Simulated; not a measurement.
## Single-point calculation of FeI$_{2}$ (part 1 of 3)

The run: single-point calculation of FeI$_{2}$ (P-1, 3 atoms in the cell). Method and program: DFT, PBE, plane waves, PAW, Ueff = 5 eV on Fe d.

The structure derives from an entry of the Crystallography Open Database. The run did not end well. Figures and captions count atoms from 1; the log counts them from 0 in places.

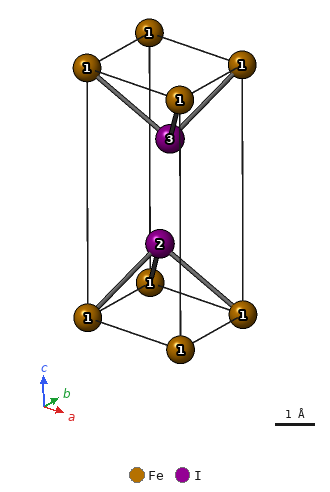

The structure (ball-and-stick view of the cell of the calculation, seen slightly off an axis; atoms are numbered from 1 in the order of the input). An atom can appear more than once, as a periodic image.

What the run reported

```tsv
quantity	value
outcome	stopped at the time limit
space group (tolerance 0.01 Å)	P-1 (2)
hardware	4 threads of Intel Xeon (Granite Rapids), 32 GiB of memory available, shared host
wall time	62 s (CPU time 3.9 min)
peak memory	1.3 GiB
```

Diagnosis

Settings noted for this run: scf.eigensolver.kind = "davidson", scf.initial_density.chi_scale = 0.1. The run was cut off by its time limit, so the output is incomplete. Warnings of the run: cancelled by the caller after 78 completed SCF iterations.

Input
```yaml
crystal:
  lattice:
    - [4.11594086922, -0.01043071214446, 0.002112794180425]
    - [-2.067003696357, 3.479741836512, -0.01458907300958]
    - [0.003530040777411, -0.02610811878554, 6.67178316899]
  atoms:
    - { symbol: Fe, position: [0.0, 0.0, 0.0], spin: 4.0 }
    - { symbol: I, position: [0.3329989781637, 0.664989897115, 0.2453903170293] }
    - { symbol: I, position: [0.6670010218363, 0.335010102885, 0.7546096829707] }
basis:
  ecutwfc: 420
  ecutrho_ratio: 4
kpoints:
  mp_grid: { grid: [6, 6, 4] }
hamiltonian:
  xc: pbe
  hubbard: { sites: [{ species: Fe, l: d, u_eff: 5.0 }] }
scf:
  occupations: { method: gaussian, width: 0.05 }
  eigensolver: { kind: davidson }
  initial_density: { chi_scale: 0.1 }
output:
  forces: true
  stress: true
magnetization:
  spin_polarized: true
```

Launched with:
```bash
dft run input.yaml --threads 4 --pin off --max-ram 9216MiB --backend cpu --events-out ev --progress --plain --runs-dir out
```

Log
```
Fe: projections on atomic orbitals take those of the free atom [Ne] 3s2 3p6 3d6 4s2, of charge +0.00 (hamiltonian.pseudopotentials.projection_atoms); the dataset's partial waves leave at most 1.1e-6 of an orbital's norm unspanned inside its sphere
I: projections on atomic orbitals take those of the free atom [Kr] 4d10 5s2 5p5, of charge +0.00 (hamiltonian.pseudopotentials.projection_atoms); the dataset's partial waves leave at most 9.4e-6 of an orbital's norm unspanned inside its sphere
Engine: dft, x86_64-unknown-linux-gnu
Pseudopotentials: kind: paw
Pseudopotential: Fe, paw, valence charge 16, recommended cutoff 420 eV (normal), Fe.paw
Pseudopotential: I, paw, valence charge 17, recommended cutoff 420 eV (normal), I.paw
Functional definition: PBE
  parameter kappa = 0.804
  parameter beta = 0.06672455060314922
  exchange = pbe_x(kappa = kappa, mu = beta*pi^2/3)
  correlation = pbe_c(beta = beta)
davidson cushion auto → off  (block headroom 6 ≥ Hubbard manifold empty extent 2; pin scf.eigensolver.cushion to override)
Crystal: 3 atoms, lattice volume = 95.411 Å³
Basis set: ecut = 420 eV, 1841 PW (Γ), exchange–correlation on 60×60×90 points (8 copies of the dense FFT grid, shifted against one another)
Bands: 33, of which v1, the nominal top of the filled ones, is band 25 counted from 1 (24 counted from 0)
Symmetry: 2 space group operations
Space group: P-1 (ITA 2), of the structure as read, at distance tolerance 4.6e-5 Å
Magnetic group: BNS 2.4 (UNI 4), of the structure as read, at distance tolerance 4.6e-5 Å
k-points: 76 of 144
Non-local potential: Fe, projectors of the file, l = 0: 3, l = 1: 2, l = 2: 3, l = 3: 1
Non-local potential: I, projectors of the file, l = 0: 2, l = 1: 2, l = 2: 2, l = 3: 2
PAW form: soft (Blöchl's): semilocal exchange-correlation on the pseudo side does not see the compensation charge
PAW one-centre angular grid: Fe, 590 points (default); XC on 64 Gauss nodes
PAW one-centre angular grid: I, 590 points (default); XC on 64 Gauss nodes
Initial density: superposition of atomic densities (chi_scale 0.1, normalization cell, long waves kept (reshape's long-wave potential 0.10 eV rms))
Starting moments: Σ|m| = 4 μB on 1 of 3 sites
Initial wavefunctions: pseudopotential atomic-orbital guess
Functional: x = pbe(κ = 0.804, μ = 0.2195149727645171), c = pbe(β = 0.06672455060314922)
```
